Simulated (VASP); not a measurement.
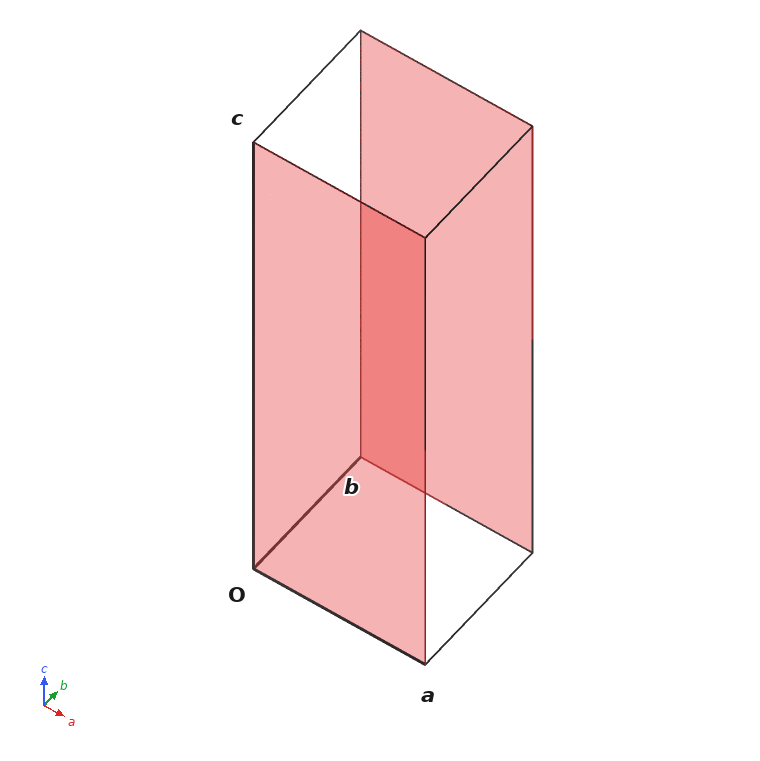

For TiSe2, the end point of a relaxation with VASP Kohn-Sham DFT of a periodic cell, RPBE with D4, VASP PAW PBE potentials, recommended in VASP: every member of one family of equally spaced planes, hx + ky + lz = a whole number, that cuts the unit cell is shaded (one member passes through the origin O). All values are computed from the atomic coordinates in the standard setting (tolerance 0.002 Å).

a = 3.484 Å, b = 3.484 Å, c = 5.844 Å, α = 90.00°, β = 90.00°, γ = 120.00°.

Which (hkl) family is drawn?

(0 1 0), in four indices (0 1 −1 0); the opposite sign names the same planes. The member next to the origin meets the axes a never, b at 1, c never.

What is the spacing?

d = 3.017 Å.

Time and hardware: the RPBE+D4 cell relaxation behind this (3 atoms in its input) took 3.5 min on one MPI rank of Intel Xeon 6975P-C (Granite Rapids). Command: `mpirun -np 1 vasp_std > vasp.out`. The host was shared with other jobs.
